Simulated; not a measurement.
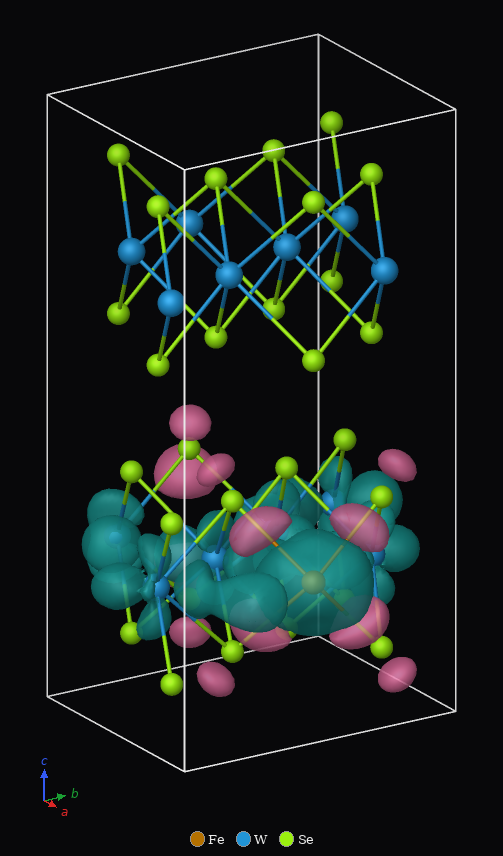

The picture shows: FeW13Se28 (cell charge +1, with a compensating background) (cell with a defect). Isosurfaces of the spin density at +0.005 (teal) and −0.005 e/Å³ (pink), seen slightly off an axis. Sticks mark near contacts.

Spin-polarised.

All numbers below come from DFT PBE+D3(BJ), scalar-relativistic, plane waves, PAW.

Core electrons are frozen (PAW), and the valence fields are smoothed inside the atomic spheres.

**Where is the spin, and how is it ordered?**

The spin density sits on Fe: +0.9 μB in one cell of 42 atoms: a single local moment. The cell of the calculation (42 atoms) carries 1.0 μB of net spin moment.

Run time: the PBE+D3(BJ) relaxation behind this (42 atoms in its input) took 99 s on 4 threads of Intel Xeon 6975P-C (Granite Rapids), with a peak memory of 5.9 GiB. The host was shared, so the time is rough. The program was a development build.
